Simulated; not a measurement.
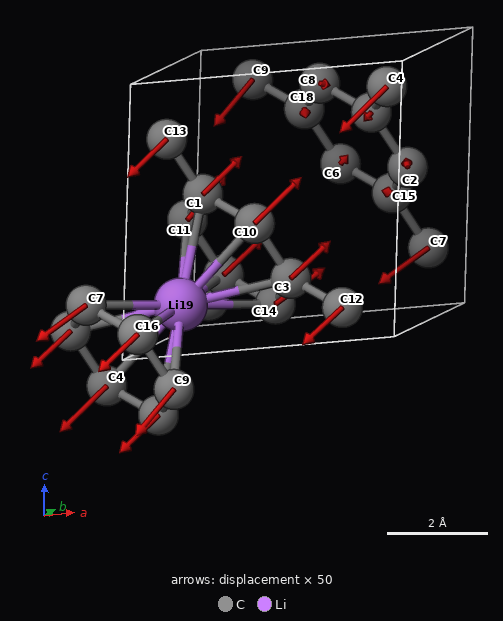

A relaxation of a defect cell of composition LiC$_{18}$. The starting structure is drawn; red arrows show the displacements, magnified 50 times.

A ball-and-stick model of the cell of the calculation, seen slightly off an axis.

Case: Li interstitial, charge +0, atoms relaxed at the host's cell.

Computed with DFT PBE+D3(BJ), scalar-relativistic, plane waves, PAW. Settings: plane-wave cutoff 420 eV; k-point mesh 7 × 7 × 7; occupations gaussian; smearing width 0.1 eV; no spin polarisation; atoms relaxed in a fixed cell; force threshold 0.025 eV/Å; at most 45 steps.

Question: Atoms of which element are displaced furthest, and by how much?

Answer: Carbon: up to 0.028 Å, against 0.000 Å for lithium.

Question: What did the optimiser do to the structure, and how much energy did it gain?

Answer: The largest moves, 0.028 Å, are those of C atoms. Li stays in place. The cell stays as it was. Near-neighbour distances that change, for instance: C–Li 2.282 → 2.306 Å. Among the angles between lasting bonds that change: C–C–Li 128.6° → 126.2°. The energy falls by 21.3 meV per cell of the calculation in 2 geometry steps. The largest force component goes from 0.2 to 0.014 eV/Å.

Limits of the set-up: the periodic images lie only 5.6 Å apart, so the values are limited by the cell's size.

Run time: the PBE+D3(BJ) relaxation behind this (19 atoms in its input) took 18 s on 4 threads of Arm Neoverse V2, with a peak memory of 0.73 GiB. Launch command: `dft run input.yaml --threads 4 --pin off --max-ram 8192MiB --backend cpu --events-out ev --progress --plain --runs-dir out`. The machine was shared, and the program was a development build.
